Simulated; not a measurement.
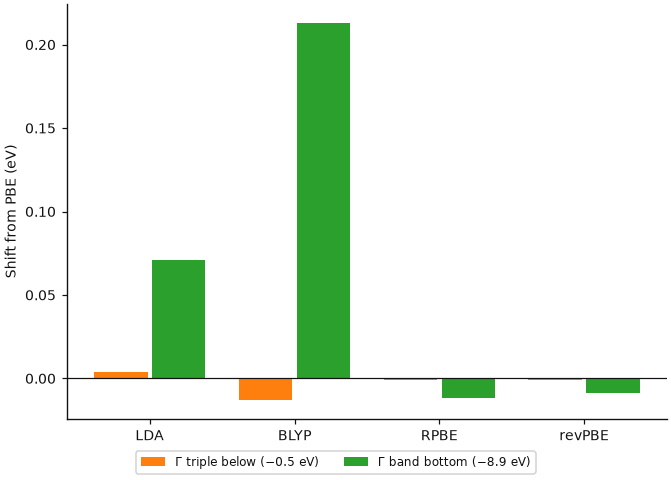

Levels near the Fermi level of fcc W, space group Fm-3m (No. 225), 1 atom in the primitive cell (cubic a = 4.060 Å), a metal, by five methods on one cell, as shifts from PBE. Each level is counted from the Fermi level of its run and named by k point, degeneracy (spin aside) and side; the legend gives its PBE energy; the band bottom is the lowest valence level above the core-like shells. The cell is at −5 GPa in PBE.

Q: Which method departs most from PBE, and how?

A: BLYP: it moves Γ triple below by −0.01 eV and Γ band bottom by +0.21 eV. At these levels the other methods stay within 0.07 eV of PBE.

Q: How does the occupied bandwidth compare?

A: The Fermi level lies 8.82 eV (LDA), 8.68 eV (BLYP), 8.89 eV (PBE), 8.90 eV (RPBE) and 8.90 eV (revPBE) above the band bottom.

```csv
method,Γ triple below (eV),Γ band bottom (eV)
LDA,−0.54,−8.82
BLYP,−0.56,−8.68
PBE,−0.55,−8.89
RPBE,−0.55,−8.90
revPBE,−0.55,−8.90
```

Settings. LDA: built-in PAW, 11×11×11 k mesh, 420 eV cutoff, Fermi-Dirac smearing of 0.05 eV. BLYP: built-in PAW, 11×11×11 k mesh, 420 eV cutoff, Fermi-Dirac smearing of 0.05 eV. PBE: built-in PAW, 11×11×11 k mesh, 420 eV cutoff, Fermi-Dirac smearing of 0.05 eV. RPBE: built-in PAW, 11×11×11 k mesh, 420 eV cutoff, Fermi-Dirac smearing of 0.05 eV. revPBE: built-in PAW, 11×11×11 k mesh, 420 eV cutoff, Fermi-Dirac smearing of 0.05 eV. No run carries moments or holds spin-orbit coupling.

Spin-orbit coupling is left out, which matters for W. The k mesh is thin for a metal, so its Fermi level is uncertain. This isn't the form of W at room conditions, which is bcc. LDA, BLYP, RPBE and revPBE: the PAW data sets were made with another functional. The Fermi levels are those of this mesh and smearing.

Wall times: PBE single point, 0.63 s on one thread; LDA single point, 0.64 s on 2 threads; BLYP band structure, 0.94 s on 2 threads; RPBE band structure, 1 s on 2 threads; revPBE band structure, 1.1 s on 2 threads. They ran on various AMD EPYC, Arm Neoverse and Intel Xeon processors. Launch command of the longest: `dft run input.yaml --threads 2 --pin off --max-ram 5632MiB --backend cpu --events-out ev --progress --plain --runs-dir out`. Each time covers all that its run computed. The hosts were shared with other jobs. The program was a development build.
